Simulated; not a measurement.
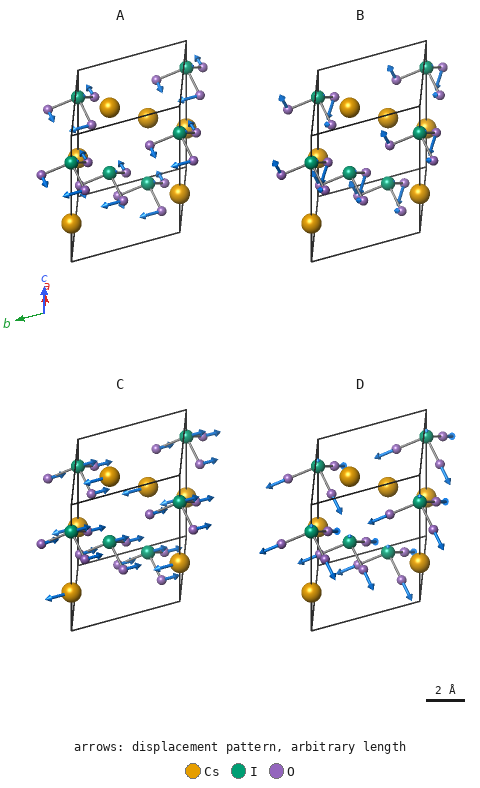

Four optical modes of crystalline CsIO3 at 1.02 times its rest volume at the zone centre, in no order (one member of each degenerate set). Displacements are drawn as blue arrows; their common scale and sign are arbitrary. A ball-and-stick model of the conventional cell (3 times the calculation's cell), seen from a free direction. Lengths and directions refer to the drawn axes. Only the shorter bonds are drawn.

All numbers below come from DFT PBEsol, scalar-relativistic, plane waves, PAW. (plane-wave cutoff 420 eV; k-point mesh 6 × 6 × 6; occupations fixed; no spin polarisation)

Frequencies are those without the non-analytic (LO–TO) term.

Question: Order them from the lowest to the highest frequency (imaginary ones first).

Answer: C (76 cm⁻¹), B (155 cm⁻¹), A (283 cm⁻¹), D (729 cm⁻¹). C, E: The Cs sublattice moves against the O and I sublattices, along b; the kinetic energy is shared as Cs 57 %, I 31 %, O 12 %. B, E: The Cs atoms stay at rest; the kinetic energy is shared as O 94 %, I 6 %. A, E: The Cs atoms stay at rest; the kinetic energy is shared as O 92 %, I 8 %. D, A₁: The Cs atoms stay at rest; it stretches short I–O bonds (1.83 Å); the kinetic energy is shared as O 92 %, I 8 %.

Time and hardware: the PBEsol phonon run behind this took 3.4 min on 2 threads (processor not recorded). The program was a development build.
